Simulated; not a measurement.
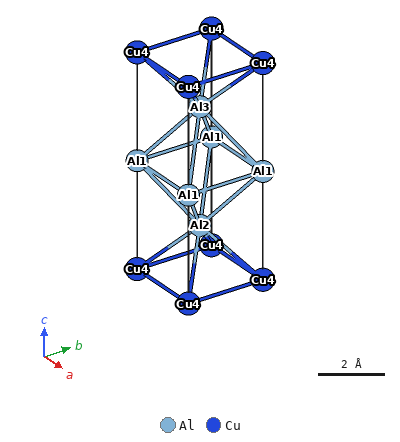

Figure 1. The structure (ball-and-stick view of the cell of the calculation, seen at an oblique angle; atoms are numbered from 1 in the order of the input). An atom can appear more than once, as a periodic image.

# What a change does: single-point calculation on Al₃Cu

System: Al₃Cu (4 atoms in the cell).
Method of run 1: DFT r2SCAN, scalar-relativistic, plane waves, PAW (harder set), no spin polarisation.

The structure derives from a Materials Project entry. Text and figures count atoms from 1; the logs count them from 0 in places.

### Input, run 1
```yaml
crystal:
  lattice:
    - [2.7784054294, 0.0, 0.0]
    - [0.0, 2.7784054294, 0.0]
    - [0.0, 0.0, 7.51340341]
  atoms:
    - { symbol: Al, position: [0.0, 0.0, 0.5] }
    - { symbol: Al, position: [0.5, 0.5, 0.22611551] }
    - { symbol: Al, position: [0.5, 0.5, 0.77388449] }
    - { symbol: Cu, position: [0.0, 0.0, 0.0] }
basis: {}
kpoints:
  mp_grid: { grid: [16, 16, 6] }
hamiltonian:
  xc: r2scan
  pseudopotentials: { kind: paw, source: dft }
scf:
  occupations: { method: gaussian, width: 0.1 }
output:
  forces: true
  stress: true
  eigenvalues: true
```

Command:
```bash
dft run input.yaml --threads 1 --pin off --max-ram 2560MiB --backend cpu --events-out ev --progress --plain --runs-dir out
```

Hardware: 1 thread of Arm Neoverse V1, 24 GiB of memory available, shared host.

### Output, shortened to warnings, some set-up lines, iterations and results (run 1)
```
Basis set: ecut = 900 eV, 3573 PW (Γ), exchange–correlation on 120×120×300 points (64 copies of the dense FFT grid, shifted against one another)
Symmetry: 16 space group operations
k-points: 180 of 1536
Initial density: superposition of atomic densities (chi_scale 0.1, normalization cell, long waves kept (reshape's long-wave potential 0.33 eV rms))
[...]
SCF iter   1: F=—  HF=-13941.297557 eV  |F-HF|=—  |Δ(HF+E_count)|=         —  Δρ=4.25e-1  dr2=1.46e2  dr2_τ=3.63e0  ethr=3.10e-3  ⟨swp⟩=7.3  Hψ=26802  notcnv=0  defer=1
SCF iter   2: F=—  HF=-13953.628396 eV  |F-HF|=—  |Δ(HF+E_count)|=    1.23e1  Δρ=3.99e-1  dr2=4.86e1  dr2_τ=3.34e0  ethr=3.10e-3  ⟨swp⟩=4.7  Hψ=19319  notcnv=0  defer=206
SCF iter   3: F=—  HF=-13935.850625 eV  |F-HF|=—  |Δ(HF+E_count)|=    1.78e1  Δρ=1.67e-1  dr2=9.57e0  dr2_τ=7.75e-1  ethr=3.10e-3  ⟨swp⟩=4.1  Hψ=15955  notcnv=0  defer=249
SCF iter   4: F=—  HF=-13933.706106 eV  |F-HF|=—  |Δ(HF+E_count)|=    2.14e0  Δρ=4.66e-2  dr2=1.92e0  dr2_τ=6.45e-2  ethr=3.10e-3  ⟨swp⟩=4.1  Hψ=14705  notcnv=0  defer=252
SCF iter   5: F=—  HF=-13933.530522 eV  |F-HF|=—  |Δ(HF+E_count)|=   1.76e-1  Δρ=1.27e-2  dr2=2.12e-1  dr2_τ=5.34e-3  ethr=3.10e-3  ⟨swp⟩=2.1  Hψ=7977  notcnv=0  defer=253
SCF iter   6: F=—  HF=-13933.513590 eV  |F-HF|=—  |Δ(HF+E_count)|=   1.69e-2  Δρ=7.73e-3  dr2=5.10e-2  dr2_τ=1.55e-3  ethr=4.08e-4  ⟨swp⟩=1.6  Hψ=7113  notcnv=0  defer=250
SCF iter   7: F=—  HF=-13933.508586 eV  |F-HF|=—  |Δ(HF+E_count)|=   5.00e-3  Δρ=3.06e-3  dr2=7.65e-3  dr2_τ=2.23e-4  ethr=9.81e-5  ⟨swp⟩=1.9  Hψ=5899  notcnv=0  defer=250
SCF iter   8: F=—  HF=-13933.507778 eV  |F-HF|=—  |Δ(HF+E_count)|=   8.09e-4  Δρ=1.09e-3  dr2=1.08e-3  dr2_τ=3.26e-5  ethr=1.47e-5  ⟨swp⟩=1.3  Hψ=5774  notcnv=0  defer=250
SCF iter   9: F=—  HF=-13933.507662 eV  |F-HF|=—  |Δ(HF+E_count)|=   1.16e-4  Δρ=2.12e-4  dr2=4.77e-5  dr2_τ=1.38e-6  ethr=2.07e-6  ⟨swp⟩=1.9  Hψ=6303  notcnv=0  defer=248
SCF iter  10: F=—  HF=-13933.507656 eV  |F-HF|=—  |Δ(HF+E_count)|=   5.52e-6  Δρ=2.27e-5  dr2=3.46e-7  dr2_τ=7.01e-9  ethr=9.17e-8  ⟨swp⟩=1.9  Hψ=6534  notcnv=0  defer=248
SCF iter  11: F=-13933.507657 eV  HF=-13933.507657 eV  |F-HF|=3.65e-8  |Δ(HF+E_count)|=   2.01e-7  Δρ=8.93e-6  dr2=4.53e-8  dr2_τ=1.78e-9  ethr=1.92e-10  ⟨swp⟩=13.4  Hψ=32801 …
SCF 1 converged in 11 iterations: F = -13933.507657 eV  dr2 = 4.53e-8
SCF converged after 11 iterations
Free energy (F): -13933.507657 eV
Harris-Foulkes:  -13933.507657 eV  (|F-HF|=3.65e-8)
Internal energy: -13933.499146 eV  (E = F + TS)
E sigma→0 (E₀):  -13933.503401 eV
Entropy (-TS):   -0.008511 eV (-2.128 meV/atom)
Fermi energy:    12.249246 eV
--- Per-component energies (eV) ---
  E_band       = -1967.091232
  E_kinetic    = 1314.932148
  E_local      = -12734.671260  (includes V_loc(G=0)·N_el)
  E_nonlocal   = 1509.110574
  E_hartree    = 4333.239646
  E_xc         = -325.931030
  E_vxc        = -489.309292  (∫ρ·V_xc dr)
  E_paw        = -2437.286219  (= ΣΔE_a)
  E_vpaw       = -274.585477  (= ΣTr[D̂ρ^β])
  E_aug_tail   = 0.000350  (compensation charges beyond the density's cutoff)
  E_vtau       = 40.937740  (kinetic-family band-sum trace: ∫τ·v_τ [+ j·A + Jᵃ·Aᵃ] dr)
  E_ewald      = -5592.515020
  E_core_change = -0.378334  (= ΣΔE_core)
  E_smearing   = -0.008511  (= −TS)
  E_closure    = -0.000000  (closes the sum)
  Σ components = -13933.507657   (vs F -13933.507657, Δ=0.00e0)
--- Forces (eV/Å), atoms counted from 1 ---
  atom   1  Al     0.00000000     0.00000000     0.00000000
  atom   2  Al    -0.00000000     0.00000000    -0.15812083
  atom   3  Al    -0.00000000     0.00000000     0.15812083
  atom   4  Cu    -0.00000000     0.00000000     0.00000000
  max |Σ_I F_I| component: 3.25e-19 eV/Å
--- Stress (GPa, compression-positive) ---
        0.210319       0.000000       0.000000
        0.000000       0.210319       0.000000
        0.000000       0.000000       1.485530
  P = ⅓ Tr σ = 0.6354 GPa (6.354 kbar)
```

The input of run 2 differs as follows (lines with − go, lines with + come):
```diff
-  pseudopotentials: { kind: paw, source: dft }
+  pseudopotentials: { kind: nc }
```

Predict how the results change.

The total energies belong to different models, so their difference says nothing on which is more stable or more accurate. The pressure goes from 0.64 to 0.40 GPa. The SCF takes 12 iterations against 11. The default cutoff goes from 900 to 1450 eV with the change. The plane waves at Γ go from 3573 to 7287.

### Output, shortened to warnings, some set-up lines, iterations and results (run 2)
```
Basis set: ecut = 1450 eV, 7287 PW (Γ), exchange–correlation on 144×144×384 points (64 copies of the dense FFT grid, shifted against one another)
Symmetry: 16 space group operations
k-points: 180 of 1536
Initial density: superposition of atomic densities (chi_scale 0.1, normalization cell, long waves kept (reshape's long-wave potential 0.20 eV rms))
[...]
SCF iter   1: F=—  HF=-6237.840133 eV  |F-HF|=—  |Δ(HF+E_count)|=         —  Δρ=4.07e-1  dr2=1.08e2  dr2_τ=4.95e2  ethr=3.10e-3  ⟨swp⟩=5.7  Hψ=15922  notcnv=0
SCF iter   2: F=—  HF=-6241.335950 eV  |F-HF|=—  |Δ(HF+E_count)|=    3.50e0  Δρ=3.56e-1  dr2=3.56e1  dr2_τ=1.25e3  ethr=3.10e-3  ⟨swp⟩=4.2  Hψ=11311  notcnv=0  defer=24
SCF iter   3: F=—  HF=-6232.934584 eV  |F-HF|=—  |Δ(HF+E_count)|=    8.40e0  Δρ=1.39e-1  dr2=6.04e0  dr2_τ=3.36e1  ethr=3.10e-3  ⟨swp⟩=3.5  Hψ=9385  notcnv=0  defer=53
SCF iter   4: F=—  HF=-6231.751365 eV  |F-HF|=—  |Δ(HF+E_count)|=    1.18e0  Δρ=3.99e-2  dr2=9.11e-1  dr2_τ=4.30e0  ethr=3.10e-3  ⟨swp⟩=3.0  Hψ=8460  notcnv=0  defer=50
SCF iter   5: F=—  HF=-6231.647999 eV  |F-HF|=—  |Δ(HF+E_count)|=   1.03e-1  Δρ=6.71e-3  dr2=1.22e-2  dr2_τ=8.21e-2  ethr=3.10e-3  ⟨swp⟩=1.4  Hψ=4759  notcnv=0  defer=50
SCF iter   6: F=—  HF=-6231.648607 eV  |F-HF|=—  |Δ(HF+E_count)|=   6.08e-4  Δρ=3.71e-3  dr2=2.06e-3  dr2_τ=5.16e-3  ethr=4.35e-5  ⟨swp⟩=2.2  Hψ=4797  notcnv=0  defer=50
SCF iter   7: F=—  HF=-6231.649173 eV  |F-HF|=—  |Δ(HF+E_count)|=   5.66e-4  Δρ=3.37e-3  dr2=5.83e-3  dr2_τ=3.88e-2  ethr=7.36e-6  ⟨swp⟩=2.6  Hψ=5859  notcnv=0  defer=50  …
SCF iter   8: F=—  HF=-6231.648381 eV  |F-HF|=—  |Δ(HF+E_count)|=   7.92e-4  Δρ=3.83e-4  dr2=9.20e-5  dr2_τ=5.35e-5  ethr=7.36e-6  ⟨swp⟩=2.1  Hψ=4598  notcnv=0  defer=50
SCF iter   9: F=—  HF=-6231.648537 eV  |F-HF|=—  |Δ(HF+E_count)|=   1.56e-4  Δρ=3.34e-4  dr2=7.23e-5  dr2_τ=2.90e-4  ethr=3.29e-7  ⟨swp⟩=1.4  Hψ=3784  notcnv=0  defer=50
SCF iter  10: F=—  HF=-6231.648527 eV  |F-HF|=—  |Δ(HF+E_count)|=   9.77e-6  Δρ=8.44e-5  dr2=3.32e-6  dr2_τ=2.48e-5  ethr=2.58e-7  ⟨swp⟩=1.3  Hψ=3575  notcnv=0  defer=50
SCF iter  11: F=—  HF=-6231.648527 eV  |F-HF|=—  |Δ(HF+E_count)|=   3.50e-7  Δρ=1.31e-5  dr2=4.18e-8  dr2_τ=7.63e-7  ethr=3.57e-10  ⟨swp⟩=5.8  Hψ=16565  notcnv=0
SCF iter  12: F=-6231.648527 eV  HF=-6231.648527 eV  |F-HF|=4.64e-11  |Δ(HF+E_count)|=   6.41e-9  Δρ=1.02e-6  dr2=2.76e-10  dr2_τ=1.09e-9  ethr=1.49e-10  ⟨swp⟩=4.0  Hψ=10313  …
SCF 1 converged in 12 iterations: F = -6231.648527 eV  dr2 = 2.76e-10
SCF converged after 12 iterations
Free energy (F): -6231.648527 eV
Harris-Foulkes:  -6231.648527 eV  (|F-HF|=4.64e-11)
Internal energy: -6231.640011 eV  (E = F + TS)
E sigma→0 (E₀):  -6231.644269 eV
Entropy (-TS):   -0.008516 eV (-2.129 meV/atom)
Fermi energy:    10.370278 eV
--- Per-component energies (eV) ---
  E_band       = -474.588674
  E_kinetic    = 2757.202908
  E_local      = -7913.942444  (includes V_loc(G=0)·N_el)
  E_nonlocal   = -1152.248556
  E_hartree    = 3377.931684
  E_xc         = -1563.431723
  E_vxc        = -983.987985  (∫ρ·V_xc dr)
  E_vtau       = 62.524676  (kinetic-family band-sum trace: ∫τ·v_τ [+ j·A + Jᵃ·Aᵃ] dr)
  E_ewald      = -1737.151879
  E_smearing   = -0.008516  (= −TS)
  E_closure    = -0.000000  (closes the sum)
  Σ components = -6231.648527   (vs F -6231.648527, Δ=0.00e0)
--- Forces (eV/Å), atoms counted from 1 ---
  atom   1  Al    -0.00000000     0.00000000     0.00000000
  atom   2  Al    -0.00000000     0.00000000    -0.15759446
  atom   3  Al    -0.00000000     0.00000000     0.15759446
  atom   4  Cu    -0.00000000     0.00000000     0.00000000
  max |Σ_I F_I| component: 6.51e-19 eV/Å
--- Stress (GPa, compression-positive) ---
       -0.032167       0.000000       0.000000
        0.000000      -0.032167       0.000000
        0.000000       0.000000       1.272390
  P = ⅓ Tr σ = 0.4027 GPa (4.027 kbar)
```

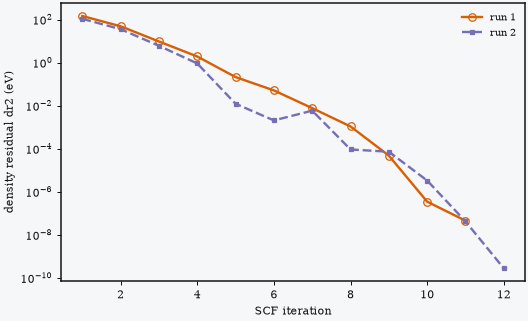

Figure 2. Convergence of the two runs: density residual dr2 against the SCF iteration. Run 1 takes 11 iterations in all, and run 2 takes 12.

### The two runs side by side

```csv
quantity,run 1,run 2
outcome,converged,converged
free energy per atom (eV),−3483.3769,−1557.9121
"energy per atom, smearing taken to zero (eV)",−3483.3759,−1557.9111
gap on the mesh (eV),0.00,0.00
pressure (GPa),0.64,0.40
largest force (eV/Å),0.158,0.158
SCF iterations,11,12
irreducible k-points,180,180
plane waves at Γ,3573,7287
wall time (shared host),2.3 min,2.4 min
```
